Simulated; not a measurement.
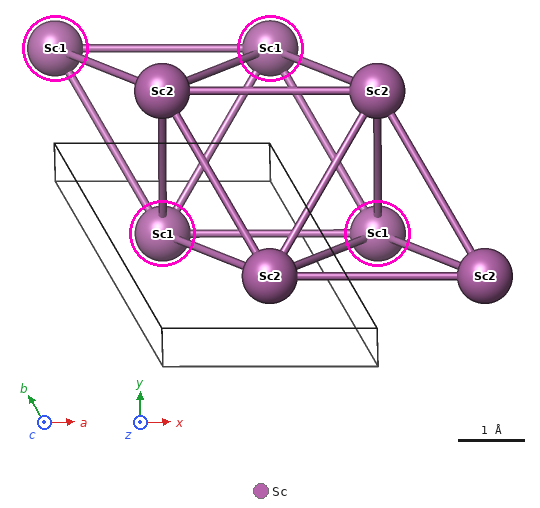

Energy scan for a crystal of Sc (P6_3/mmc), in which Sc1 (one in each cell of 2 atoms) is moved over the plane of the Cartesian directions x and y, all else fixed. The picture shows the reference cell. The ringed atoms are those of the scanned coordinate. The picture is a ball-and-stick view of the cell of the calculation, repeated 2 × 2 × 1 with one cell outlined, seen nearly along the normal of the scanned plane.

Computed with DFT PBEsol, scalar-relativistic, plane waves, PAW. Set-up: plane-wave cutoff 420 eV; k-point mesh 18 × 18 × 10; occupations gaussian; smearing width 0.15 eV; no spin polarisation. Energies (free energies at the smearing named) are counted from the cell as listed in its source, which wasn't relaxed.

Input
```yaml
crystal:
  lattice:
    - [3.3087978973, 0.0, 0.0]
    - [-1.6543989486, 2.865503035, 0.0]
    - [0.0, 0.0, 5.268]
  atoms:
    - { symbol: Sc, position: [0.3333333333, 0.6666666667, 0.25] }
    - { symbol: Sc, position: [0.6666666667, 0.3333333333, 0.75] }
basis:
  ecutwfc: 420
kpoints:
  mp_grid: { grid: [18, 18, 10] }
hamiltonian:
  xc: pbesol
scf:
  occupations: { method: gaussian, width: 0.15 }
output:
  forces: true
  stress: true
  eigenvalues: true
```

Launched with:
```bash
dft run input.yaml --threads 1 --pin off --max-ram 2560MiB --backend cpu --events-out ev --progress --plain --runs-dir out
```

Give the energy at each point on a grid with rows −0.450, −0.225, 0.000, 0.225, 0.450 and columns −0.450, −0.225, 0.000, 0.225, 0.450 (displacement along x (Å); displacement along y (Å)).

Rows: displacement along x (Å); columns: displacement along y (Å); values in meV/cell.

```
        −0.450  −0.225  0.000  0.225  0.450
−0.450   272.3   182.1  130.1  137.9  208.6
−0.225   155.8    71.1   33.8   62.8  163.8
 0.000   114.0    31.7    0.0   35.9  146.4
 0.225   155.8    71.1   33.8   62.8  163.8
 0.450   272.3   182.1  130.1  137.9  208.6
```

In pairs of (displacement along x (Å); displacement along y (Å)): the lowest computed point lies at (0.000, 0.000) (0.0 meV/cell), the highest at (−0.450, −0.450), (0.450, −0.450) (272.3 meV/cell).  Over the ranges scanned the energy rises by about as much along both axes.

As a map, interpolated between the computed points (dots):

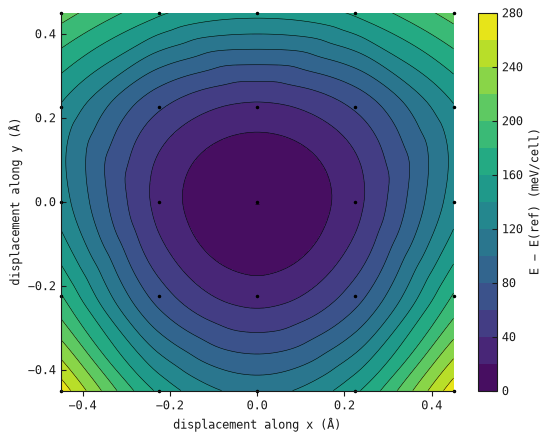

Timing: 15 of the runs behind this (PBEsol single point; inputs of 2 atoms) took 5.6 to 49 s of wall time each (median 37 s), on one thread of Arm Neoverse V1 or Arm Neoverse V2. The hosts were shared, so the times are rough. The program was a development build.
